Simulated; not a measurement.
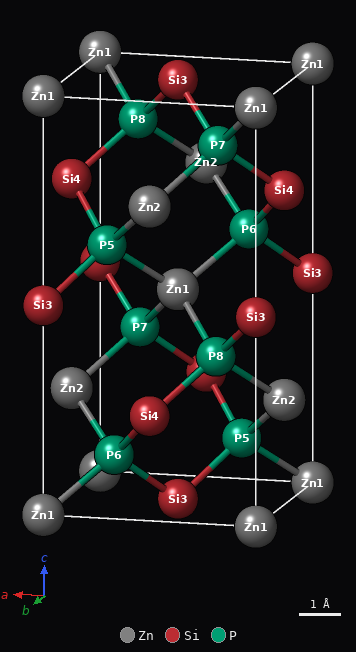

This is crystalline ZnSiP₂ (set up in I-42d). A ball-and-stick model of the conventional cell (2 times the calculation's cell), seen from a free direction. Lengths and directions refer to the drawn axes.

Level of theory: DFT r2SCAN, scalar-relativistic, plane waves, PAW. (plane-wave cutoff 500 eV; k-point mesh 8 × 8 × 8; occupations gaussian; smearing width 0.02 eV; no spin polarisation)

The variant: The volume is changed by −9.0 %. The atoms are relaxed in that cell.

Q: What does the calculation give for the changed structure?

A: It costs 52.9 meV per atom. Pressure: 0.0 GPa before, 10.8 GPa after. Cell: a = b 5.377 → 5.209 Å (−3.1 %), c 10.468 → 10.152 Å (−3.0 %). Volume −9.0 %. The largest moves relative to the cell, 0.016 Å, are those of P5, P6, P7 and P8. P6 goes along +a. Zn and Si stay in place. Near-neighbour distances before and after: P–Zn 2.362 → 2.279 Å, P–Si 2.256 → 2.195 Å. The space group stays I-42d (No. 122).

The changed structure in the same view:

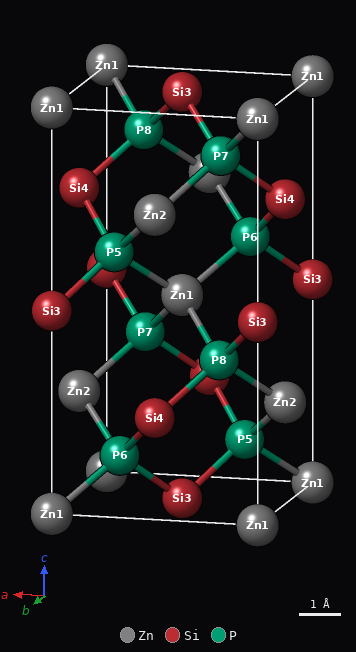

Wall times with 8 atoms in the input: r2SCAN fixed-volume relaxation, 2 min; r2SCAN cell relaxation, 2.2 min. They ran on 2 threads of Intel Xeon Platinum 8488C (Sapphire Rapids). The times give a sense of scale, and aren't a controlled comparison. The hosts were shared with other jobs. The program was a development build.
